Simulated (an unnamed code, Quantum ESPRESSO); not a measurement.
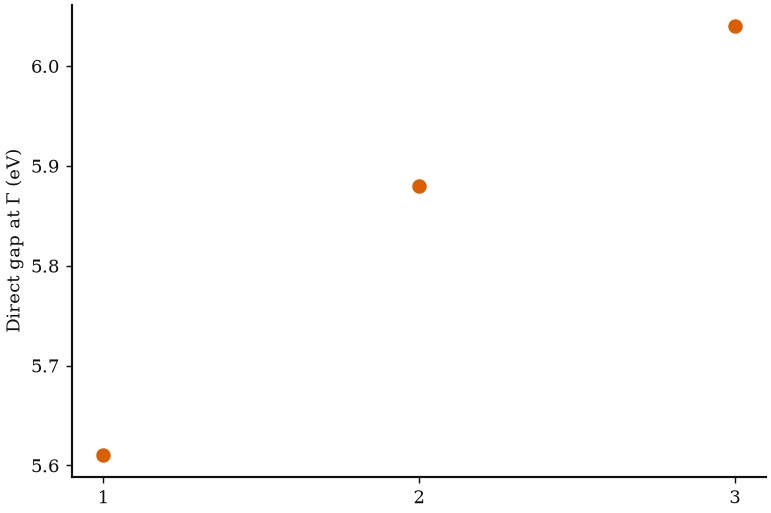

Direct gap at Γ, by several methods on one cell of cubic perovskite-type CsPbCl$_{3}$, space group Pm-3m, 5 atoms in the cell; cubic a = 5.491 Å. All runs are without spin-orbit coupling and carry no moments. The cell is at 4 GPa in PBE. The smallest gap is indirect or lies off these points.

Q: Which column is which method? They are PBE, LDA and PBEsol.

A: 1 is LDA; 2 is PBEsol; 3 is PBE.

| method | program | Γ (eV) |
| --- | --- | --- |
| LDA | Quantum ESPRESSO | 5.61 |
| PBEsol | unnamed code | 5.88 |
| PBE | unnamed code | 6.04 |

Settings. LDA: GBRV 1.5 LDA, 5×5×5 k mesh, 612 eV cutoff, Fermi-Dirac smearing of 0.05 eV (Quantum ESPRESSO 7.5). PBEsol: PseudoDojo standard (PBEsol files), 5×5×5 k mesh, 850 eV cutoff, Fermi-Dirac smearing of 0.05 eV (unnamed code). PBE: unnamed-code PAW earlier set, 5×5×5 k mesh, 660 eV cutoff, Fermi-Dirac smearing of 0.05 eV (unnamed code).

These are three of the 4 methods that were run on this cell. The runs come from different programs, which adds differences of its own. Spin-orbit coupling is left out, which matters for Pb. CsPbCl3 is cubic only at high temperature; at room temperature it is distorted. Over all k points computed the smallest gap is 2.67 eV in LDA, 2.71 eV in PBEsol and 2.80 eV in PBE, and such a mesh can miss a smaller one.

Wall times with 5 atoms in the input: PBE single point in the unnamed code, 3.9 s on 2 threads of AMD EPYC 7B13 (Zen 3); PBEsol single point in the unnamed code, 4.8 s on 2 threads of Arm Neoverse V1. The hosts were shared, and the unnamed code was a development build.
